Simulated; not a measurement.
## Run report: TaN, single-point calculation (part 2 of 2)

Continued. System: TaN (4 atoms in the cell). Method: DFT PBE+U, scalar-relativistic, plane waves, PAW, Ueff = 6 eV on Ta atom 1 d; Ueff = 6 eV on Ta atom 3 d, spin-polarised; cutoff 420 eV, 7×7×7 k-mesh, Gaussian smearing of 0.05 eV, collinear spins. The structure derives from an entry of the Crystallography Open Database. It belongs to a series of runs on one base structure; here: ferrimagnetic site moments held at first, then free.

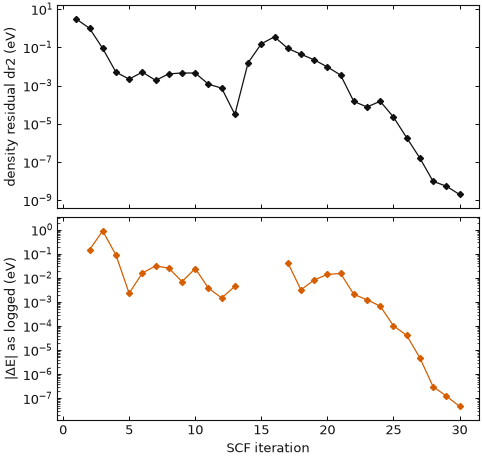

Convergence of the self-consistent field: density residual dr2 and size of the energy change against the SCF iteration. The residual falls unevenly and jumps up by a factor of two or more 5 times on the way down.

```
SCF converged after 30 iterations
Magnetization: -0.0000 μB (18.0000 up, 18.0000 down)
Absolute magnetization: 2.5867 μB (∫|ρ↑−ρ↓|, with the PAW one-centre terms)
Spin contamination: 1.0895 ħ² per cell (⟨S²⟩ above its minimum at these occupations)
Per-site moments (μB) at R_I (Å): [(0.6376501001716106, 0.898838040375), (-3.714952667810207e-6, 0.8988380403749998), (-0.6376587401805793, 0.8988380403749998), (-3.7149526678140126e-6, 0.898838040375)]
--- Magnetisation constraints (ε_frz = 1.0e-4 eV) ---
  site  kind      target   achieved (μB)  |Δ|max (μB)  g (eV/μB)  λ_eff  esc  ok  flags
  0     per_site  +2.0000  +0.6377        1.36e0       -0.00e0    0.000  0    —   released
  2     per_site  -0.8000  -0.6377        1.62e-1      +0.00e0    0.000  0    —   released
Free energy (F): -20622.158512 eV
Harris-Foulkes:  -20622.158512 eV  (|F-HF|=6.18e-10)
Internal energy: -20622.158070 eV  (E = F + TS)
E sigma→0 (E₀):  -20622.158291 eV
Entropy (-TS):   -0.000442 eV (-0.111 meV/atom)
Fermi energy:    22.474967 eV
--- Per-component energies (eV) ---
  E_band       = -61.329708
  E_kinetic    = 1013.162732
  E_local      = -1134.935405  (includes V_loc(G=0)·N_el)
  E_nonlocal   = 121.114195
  E_hartree    = 386.665762
  E_xc         = -563.259790
  E_vxc        = -569.173700  (∫ρ·V_xc dr)
  E_hubbard    = 11.978020  (on-site DFT+U / exact-exchange correction)
  E_vhub       = 1.752452  (the Hubbard potential's part of the band-sum identity)
  E_paw        = -17049.845028  (= ΣΔE_a)
  E_vpaw       = -266.581476  (= ΣTr[D̂ρ^β])
  E_aug_tail   = 0.000492  (compensation charges beyond the density's cutoff)
  E_ewald      = -3407.039047
  E_smearing   = -0.000442  (= −TS)
  E_closure    = 0.000000  (closes the sum)
  Σ components = -20622.158512   (vs F -20622.158512, Δ=0.00e0)
--- Forces (eV/Å), atoms counted from 1 ---
  atom   1  Ta     0.00000000    -0.00000000    -0.00000000
  atom   2  N      0.00001868     0.00001868    -0.00001868
  atom   3  Ta     0.00000000    -0.00000000    -0.00000000
  atom   4  N     -0.00001868    -0.00001868     0.00001868
  max |Σ_I F_I| component: 6.78e-21 eV/Å
--- Stress (GPa, compression-positive) ---
       33.369961       0.157060      -0.157060
        0.157060      33.369961      -0.157060
       -0.157060      -0.157060      33.369961
  P = ⅓ Tr σ = 33.3700 GPa (333.700 kbar)
--- Band table (eV; the first three rows and the last of 88) ---
  k-point 0 ↑: bands = ["-47.3221", "-46.8302", "-14.4550", "-13.7100", "-13.7100", "-13.2896", "-13.0384", "-13.0384", "3.5348", "6.7679", "12.0700", "15.2230", "15.2230", "18.7907", "18.7907", "18.7962", "19.7895", "19.7895", "20.5485", "23.7127", "23.7127", "24.2765", "25.3454", "25.4201"]
  k-point 1 ↑: bands = ["-47.3238", "-46.8298", "-14.4213", "-13.7093", "-13.7093", "-13.3301", "-13.0392", "-13.0392", "3.6654", "6.5435", "12.3624", "15.3284", "15.3284", "18.1725", "18.4067", "18.4067", "19.9568", "19.9568", "20.7517", "24.1502", "24.1502", "24.5697", "24.6663", "25.1779"]
  k-point 2 ↑: bands = ["-47.3273", "-46.8288", "-14.3351", "-13.7076", "-13.7076", "-13.4317", "-13.0409", "-13.0409", "4.0391", "5.9864", "13.1214", "15.6376", "15.6376", "16.9588", "17.6561", "17.6561", "20.2413", "20.2413", "20.9547", "23.6908", "24.6280", "24.6280", "25.2473", "25.2473"]
  k-point 43 ↓: bands = ["-47.2754", "-46.7941", "-14.2715", "-14.1408", "-14.0788", "-13.5813", "-13.3934", "-13.3131", "5.9988", "6.2802", "13.3620", "14.8766", "14.9745", "15.7431", "15.9115", "16.2520", "21.7975", "21.9011", "22.9840", "24.6886", "24.9602", "26.6361", "27.2571", "27.6618"]
Occupation matrices written to [file]
--- Löwdin populations: 4 sites ---
  site symbol       q [e]    m [muB]
     0     Ta     12.1088     1.3402
     1      N      5.8118    -0.0000
     2     Ta     12.1088    -1.3402
     3      N      5.8118    -0.0000
  spilling = 0.004407 (of n_electrons = 36.000000)
--- Occupation matrices: 2 shells (run DFT+U table (all-electron-ortho-atomic); ε = 3.46e-3) ---
  Ta0 d_5D: site group Oh (m-3m); on the run's cell D3d (-3m)
  Ta0 d_5D up     Tr n = 2.5115  λ = 0.293 0.293 0.564 0.681 0.681  [2× z2 0.50 (Eg 1.00) Eg(1.00)/Eg(1.00) | xz 0.33 (T2g 1.00) T2g(1.00)/A1g(1.00) | 2× xz 0.33 (T2g 1.00) T2g(1.00)/Eg(1.00)]
  Ta0 d_5D dn     Tr n = 1.1890  λ = 0.204 0.216 0.216 0.277 0.277  [xz 0.33 (T2g 1.00) T2g(1.00)/A1g(1.00) | 2× xz 0.31 (T2g 0.92) T2g(0.92)/Eg(1.00) | 2× z2 0.46 (Eg 0.92) Eg(0.92)/Eg(1.00)]
  Ta2 d_5D: site group Oh (m-3m); on the run's cell D3d (-3m)
  Ta2 d_5D up     Tr n = 1.1890  λ = 0.204 0.216 0.216 0.277 0.277  [xz 0.33 (T2g 1.00) T2g(1.00)/A1g(1.00) | 2× xz 0.31 (T2g 0.92) T2g(0.92)/Eg(1.00) | 2× z2 0.46 (Eg 0.92) Eg(0.92)/Eg(1.00)]
  Ta2 d_5D dn     Tr n = 2.5116  λ = 0.293 0.293 0.564 0.680 0.680  [2× z2 0.50 (Eg 1.00) Eg(1.00)/Eg(1.00) | xz 0.33 (T2g 1.00) T2g(1.00)/A1g(1.00) | 2× xz 0.33 (T2g 1.00) T2g(1.00)/Eg(1.00)]
  Tr n, λ and their labels are of the run-group-symmetrised matrices; stabiliser: 24 of 48 elements of G0×{1,Θ} (closed), max defect 1.2e-4 at τ = 7.3e-4
```

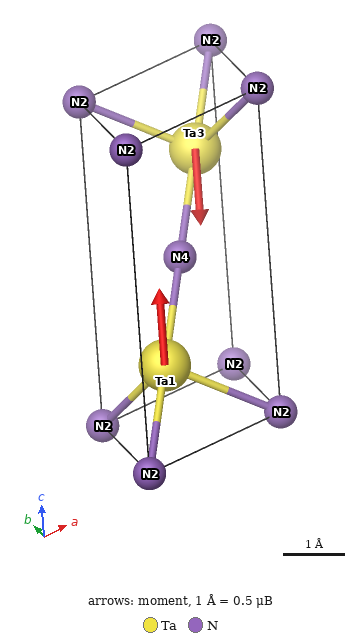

Magnetic moments of the sites as red arrows (ball-and-stick view of the reduced cell, seen slightly off an axis; atoms are numbered from 1 in the order of the input); small moments hardly show. The run is collinear, so the axis drawn is arbitrary. Site moments: Ta3 (−0.64 μB); Ta1 (0.64 μB). They are counted near the atoms and needn't add up to the moment of the cell.

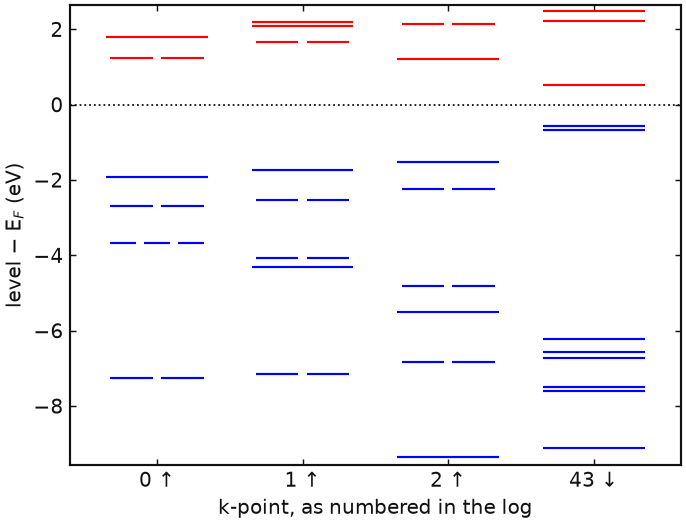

Kohn–Sham levels near the Fermi level (dotted) at the few k-points that the log prints; levels within 0.02 eV of each other stand side by side. The system is metallic on the full mesh.

The run was set up as follows.

**Input**
```yaml
crystal:
  lattice:
    - [0.0, 2.17900131, 2.17900131]
    - [2.17900131, 0.0, 2.17900131]
    - [4.35800262, 4.35800262, 0.0]
  atoms:
    - { symbol: Ta, position: [0.5, 0.5, 0.25], spin: 2.0 }
    - { symbol: "N", position: [0.0, 0.0, 0.0] }
    - { symbol: Ta, position: [0.5, 0.5, 0.75], spin: -0.8 }
    - { symbol: "N", position: [0.0, 0.0, 0.5] }
basis:
  ecutwfc: 420
  ecutrho_ratio: 4
kpoints:
  mp_grid: { grid: [7, 7, 7] }
hamiltonian:
  xc: pbe
  hubbard:
    sites: [{ site: 0, l: d, u_eff: 6.0 }, { site: 2, l: d, u_eff: 6.0 }]
scf:
  occupations: { method: gaussian, width: 0.05 }
  lower_state_search: "off"
  max_iter: 150
output:
  forces: true
  stress: true
  eigenvalues: true
  populations: true
  hubbard: { sites: [{ site: 0, l: d }, { site: 2, l: d }] }
magnetization:
  spin_polarized: true
  spin_locking: { lock_spins: true, n_iters: 12 }
```

Run as:
```bash
dft run input.yaml --threads 2 --pin off --max-ram 3072MiB --backend cpu --events-out ev --progress --plain --runs-dir out
```

**Key numbers**

```tsv
quantity	value
outcome	converged
space group (tolerance 0.01 Å)	Fm-3m (225)
electrons treated	36
free energy	−20622.1585 eV
Fermi energy	22.475 eV
gap on the k-point mesh	none (metallic)
net moment of the cell	0.00 μB
integrated absolute moment	2.59 μB
pressure	33.37 GPa
largest force (length of the vector)	under 0.001 eV/Å
hardware	2 threads of Intel Xeon @ 2.50GHz (Skylake/Cascade Lake), 192 GiB of memory available, shared host
wall time	18 s (CPU time 32 s)
peak memory	0.48 GiB
```

**Remarks**

The program warns: the SCF threshold is looser than advised for the printed stress. Spin–orbit coupling is left out, which matters for Ta. The cell is under a pressure of 33 GPa at this level, so it is not at its volume of zero pressure.
